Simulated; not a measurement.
**AlAs: 8 runs along one coordinate**

System: AlAs (Imm2, 2 atoms in the cell).
Method: DFT PBE, scalar-relativistic, plane waves, PAW, no spin polarisation.

The 8 runs differ only in the geometry, by a strain of the cell at fixed fractional positions. Against run 5, the strain is εxz = η. The structure derives from an entry of the Crystallography Open Database.

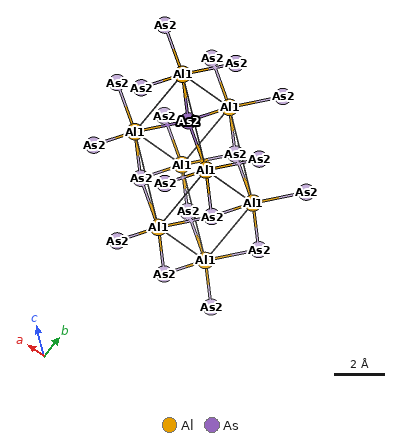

Figure 1. The structure of run 5 (ball-and-stick view of the reduced cell, seen at an oblique angle; neighbours outside the cell are drawn fainter; atoms are numbered from 1 in the order of the input).

**Input of run 5**
```yaml
crystal:
  lattice:
    - [0.010614, 2.8304, 2.8304]
    - [2.841014, 0.0, 2.841014]
    - [2.8304, 2.8304, 0.010614]
  atoms:
    - { symbol: Al, position: [0.0, 0.0, 0.0] }
    - { symbol: As, position: [0.75, 0.75, 0.75] }
basis:
  ecutwfc: 420
kpoints:
  mp_grid: { grid: [8, 8, 8] }
hamiltonian:
  xc: pbe
scf:
  occupations: { method: gaussian, width: 0.05 }
output:
  forces: true
  stress: true
  eigenvalues: true
```

Run 7 differs from it as follows:
```diff
-    - [0.010614, 2.8304, 2.8304]
-    - [2.841014, 0.0, 2.841014]
-    - [2.8304, 2.8304, 0.010614]
+    - [0.021228, 2.8304, 2.8304]
+    - [2.851628, 0.0, 2.851628]
+    - [2.8304, 2.8304, 0.021228]
```

**Results, with one run withheld**

```csv
run,strain parameter η (%),"free energy per atom, from the lowest run given (meV)",pressure (GPa),gap on the mesh (eV)
1,−1.3750,2.24,2.63,1.39
2,−0.8750,0.53,2.60,1.42
3,−0.2500,0.00,2.59,1.44
4,−0.1250,0.11,2.59,1.43
5,0.0000,0.28,2.59,1.43
6,0.2500,0.85,2.60,1.42
7,0.3750,?,?,?
8,0.5000,1.70,2.62,1.40
```

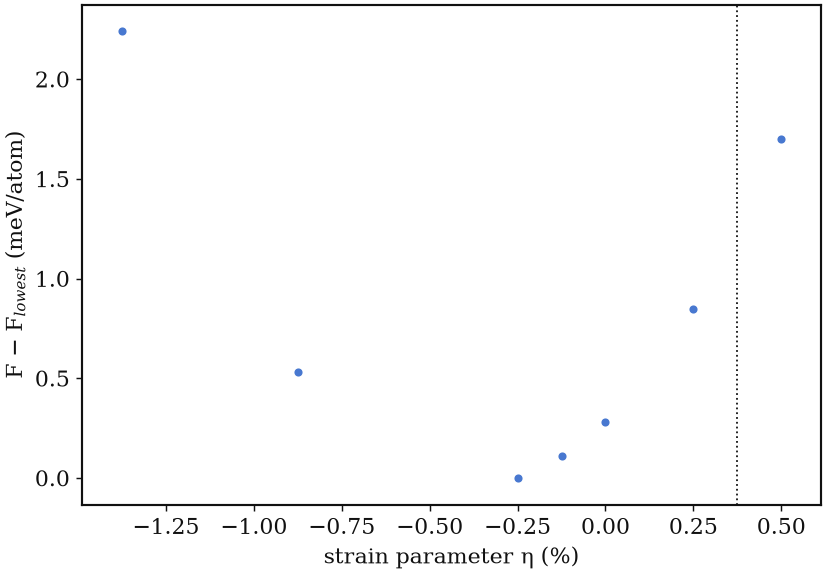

Figure 2. Free energy per atom of the runs given; the dotted line marks run 7.

Fit the runs given and predict run 7.

A cubic polynomial in the coordinate, fitted to the 7 runs given, misses them by under 0.01 meV per atom. With x = η + 0.2679, it reads F = −0.0099838 + 0.48916 x + 2.2682 x² − 0.0082703 x³ (meV per atom). At run 7 it gives 1.24 meV per atom, and the run itself gives 1.24. The fit has its minimum at η = −0.3757 %. The gap on the mesh lies between 1.39 eV (run 1) and 1.44 eV (run 3); run 7 has 1.41 eV. These are gaps of this functional on this mesh, which can miss the band edges; they aren't the measured gap.

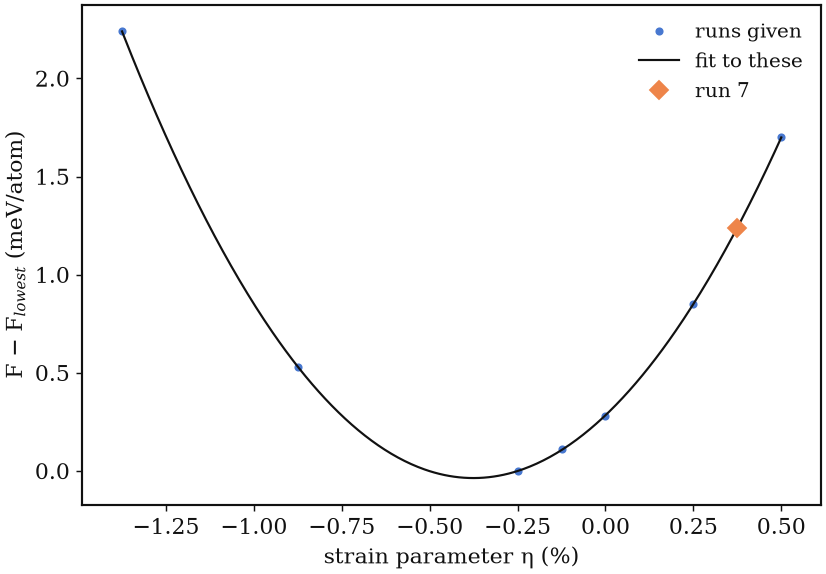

Figure 3. The fit and the withheld run.

**Output, shortened to warnings, some set-up lines, iterations and results (run 7)**
```
Basis set: ecut = 420 eV, 893 PW (Γ), exchange–correlation on 54×54×54 points (8 copies of the dense FFT grid, shifted against one another)
Symmetry: 4 space group operations
k-points: 95 of 512 (time reversal used)
Initial density: superposition of atomic densities (neutral atoms: chi_scale 0, normalization atom), corrected by the library's trained network
[...]
SCF iter   1: F=—  HF=-5394.599839 eV  |F-HF|=—  |Δ(HF+E_count)|=         —  Δρ=1.65e-3  dr2=2.26e-3  ethr=1.77e-3  ⟨swp⟩=5.5  Hψ=7451  notcnv=0
SCF iter   2: F=—  HF=-5394.599021 eV  |F-HF|=—  |Δ(HF+E_count)|=   8.19e-4  Δρ=4.94e-4  dr2=1.05e-4  ethr=1.26e-5  ⟨swp⟩=1.8  Hψ=2195  notcnv=0
SCF iter   3: F=—  HF=-5394.599062 eV  |F-HF|=—  |Δ(HF+E_count)|=   4.12e-5  Δρ=2.02e-4  dr2=1.28e-5  ethr=5.82e-7  ⟨swp⟩=1.9  Hψ=1472  notcnv=0
SCF iter   4: F=—  HF=-5394.599031 eV  |F-HF|=—  |Δ(HF+E_count)|=   3.10e-5  Δρ=2.27e-5  dr2=1.18e-7  ethr=7.13e-8  ⟨swp⟩=2.0  Hψ=1610  notcnv=0
SCF iter   5: F=-5394.599031 eV  HF=-5394.599031 eV  |F-HF|=1.31e-9  |Δ(HF+E_count)|=   1.90e-7  Δρ=1.62e-6  dr2=8.44e-10  ethr=6.55e-10  ⟨swp⟩=2.0  Hψ=1615  notcnv=0
SCF iter   6: F=-5394.599031 eV  HF=-5394.599031 eV  |F-HF|=6.37e-11  |Δ(HF+E_count)|=   1.62e-9  Δρ=4.19e-7  dr2=1.08e-10  ethr=4.69e-12  ⟨swp⟩=1.0  Hψ=3704  notcnv=0
SCF 1 converged in 6 iterations: F = -5394.599031 eV  dr2 = 1.08e-10
SCF converged after 6 iterations
Free energy (F): -5394.599031 eV
Harris-Foulkes:  -5394.599031 eV  (|F-HF|=6.37e-11)
Internal energy: -5394.599031 eV  (E = F + TS)
E sigma→0 (E₀):  -5394.599031 eV
Fermi energy:    7.100630 eV
--- Per-component energies (eV) ---
  E_band       = -266.299958
  E_kinetic    = 126.819457
  E_local      = -2113.644608  (includes V_loc(G=0)·N_el)
  E_nonlocal   = -659.938633
  E_hartree    = 1130.669788
  E_xc         = -119.116392
  E_vxc        = -108.462951  (∫ρ·V_xc dr)
  E_paw        = -2303.070846  (= ΣΔE_a)
  E_vpaw       = 227.587317  (= ΣTr[D̂ρ^β])
  E_aug_tail   = 0.000006  (compensation charges beyond the density's cutoff)
  E_ewald      = -1456.317802
  E_smearing   = -0.000000  (= −TS)
  E_closure    = -0.000000  (closes the sum)
  Σ components = -5394.599031   (vs F -5394.599031, Δ=0.00e0)
--- Forces (eV/Å), atoms counted from 1 ---
  atom   1  Al     0.00000000    -0.12521396     0.00000000
  atom   2  As    -0.00000000     0.12521111    -0.00000000
  max |Σ_I F_I| component: 2.85e-6 eV/Å
--- Stress (GPa, compression-positive) ---
        2.611371      -0.000000      -1.183223
       -0.000000       2.605103      -0.000000
       -1.183223      -0.000000       2.611371
  P = ⅓ Tr σ = 2.6093 GPa (26.093 kbar)
```

Time and hardware: 8 timed runs behind this (PBE single point; inputs of 2 atoms) took 3.3 to 3.4 s of wall time each (median 3.3 s), on one thread (processor not recorded). The program was a development build.
